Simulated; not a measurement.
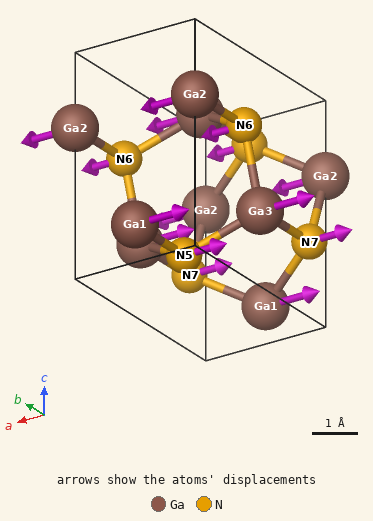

The lowest mode of a crystal of GaN, space group P6₃mc (No. 186), at the zone centre of a doubled cell. The purple arrows are the displacements of the atoms (eigenvector over the root of the mass), of arbitrary overall length and sign. The picture is a ball-and-stick view of the cell of the calculation, seen from a free direction.

Method: DFT PBE, scalar-relativistic, plane waves, PAW.

The input:
```yaml
crystal:
  lattice:
    - [-3.2184289111, 0.0, 0.0]
    - [0.0, 0.0, -5.2430304416]
    - [1.0e-10, -5.5744823946, 0.0]
  atoms:
    - { symbol: Ga, position: [0.5, 0.000868313, 0.1666666667] }
    - { symbol: Ga, position: [0.0, 0.000868313, 0.6666666667] }
    - { symbol: Ga, position: [0.0, 0.500868313, 0.3333333333] }
    - { symbol: Ga, position: [0.5, 0.500868313, 0.8333333333] }
    - { symbol: "N", position: [0.5, 0.624131687, 0.1666666667] }
    - { symbol: "N", position: [0.0, 0.624131687, 0.6666666667] }
    - { symbol: "N", position: [0.0, 0.124131687, 0.3333333333] }
    - { symbol: "N", position: [0.5, 0.124131687, 0.8333333333] }
basis:
  ecutwfc: 420
kpoints:
  mp_grid: { grid: [8, 6, 6] }
hamiltonian:
  xc: pbe
scf:
  occupations: { method: gaussian, width: 0.05 }
output:
  eigenvalues: true
phonons:
  method: fd
  supercell: [1, 1, 1]
  amplitude: 0.02
  eigenvectors: true
  dielectric: false
```

Run as
```bash
dft run input.yaml --threads 2 --pin off --max-ram 5120MiB --backend cpu --events-out ev --progress --plain --runs-dir out
```

Frequencies are those without the non-analytic (LO–TO) term.

**Is this crystal at a minimum with respect to the drawn distortion?**

Yes: this softest mode has a real frequency, and so have all others here. That speaks for this wave vector alone: the rest of the zone isn't judged here. This is a non-degenerate mode at 134 cm⁻¹, the lowest level (the three translations aside). All motion is along a of the drawn cell; atoms of one kind move against one another, with no net shift of any sublattice; it mainly bends the Ga–N bonds; the kinetic energy is shared as Ga 88 %, N 12 %. It changes sign from one half of the doubled cell to the other: it belongs to the zone boundary, q = (0, 1/2, 0) in the reciprocal vectors of the undoubled cell.

Cost: the PBE phonon run behind this took 3.6 min of wall time on 2 threads of Arm Neoverse V1, with a peak memory of 0.76 GiB. The host was shared, so the time is rough. The program was a development build.
